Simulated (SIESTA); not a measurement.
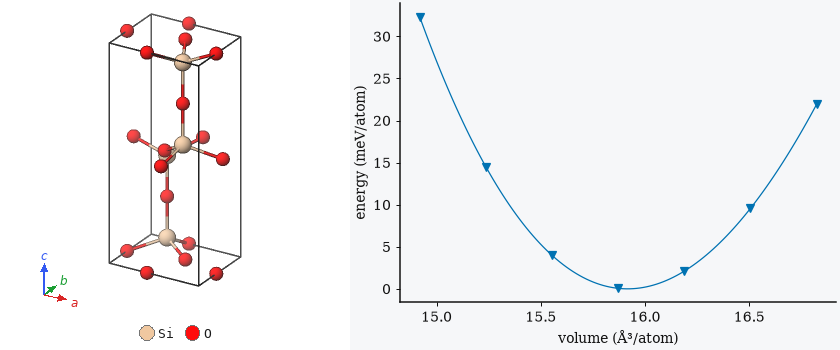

The plot gives the computed energy against volume for SiO₂, space group P6_322 (No. 182). The conventional cell is drawn beside the plot.

The given structure:
```yaml
crystal:
  lattice:
    - [5.06907, 0.00000, 0.00000]
    - [-2.53454, 4.38995, 0.00000]
    - [0.00000, 0.00000, 8.55849]
  atoms:
    - { symbol: Si, position: [0.33333, 0.66667, 0.43713] }
    - { symbol: Si, position: [0.33333, 0.66667, 0.06287] }
    - { symbol: Si, position: [0.66667, 0.33333, 0.56287] }
    - { symbol: Si, position: [0.66667, 0.33333, 0.93713] }
    - { symbol: O, position: [0.42126, 0.00000, 0.00000] }
    - { symbol: O, position: [0.33333, 0.66667, 0.25000] }
    - { symbol: O, position: [0.66667, 0.33333, 0.75000] }
    - { symbol: O, position: [0.00000, 0.57874, 0.50000] }
    - { symbol: O, position: [0.57874, 0.57874, 0.00000] }
    - { symbol: O, position: [0.57874, 0.00000, 0.50000] }
    - { symbol: O, position: [0.42126, 0.42126, 0.50000] }
    - { symbol: O, position: [0.00000, 0.42126, 0.00000] }
```

Method: DFT in numerical atomic orbitals with pseudopotentials, no spin polarisation; energies at scaled volumes of the given cell, shape and fractions fixed, counted from the fit's minimum, third-order Birch-Murnaghan fit (SIESTA 5.4.2). Level: LDA.

k mesh 4×4×2; occupations Fermi–Dirac; smearing width 0.05 eV; potentials PseudoDojo 0.4 standard, converted to PSML, two zetas on semicore shells; program settings basis DZP, mesh cutoff 800 Ry.

From this curve and the settings, what does the calculation give for the pressure at the same points?

The pressure falls from 10.97 GPa at volume 14.92 Å³/atom to −7.39 GPa at 16.82 Å³/atom, and changes sign near 15.92 Å³/atom.

```
volume (Å³/atom)  pressure (GPa)
           14.92           10.97
           15.24            7.10
           15.55            3.60
           15.87            0.43
           16.19           -2.44
           16.51           -5.04
           16.82           -7.39
```

Note: mulliken charges mean little with such far-reaching orbitals; the atomic fractions, and in a volume scan the shape, are frozen while scaling, which makes layered, chain and framework solids too stiff.

A run of the LDA equation of state behind this (12 atoms in its input) took 46 min of wall time on one thread of Intel Xeon at 2.5 GHz (Skylake/Cascade Lake). The host was shared with other jobs, which can slow a run.
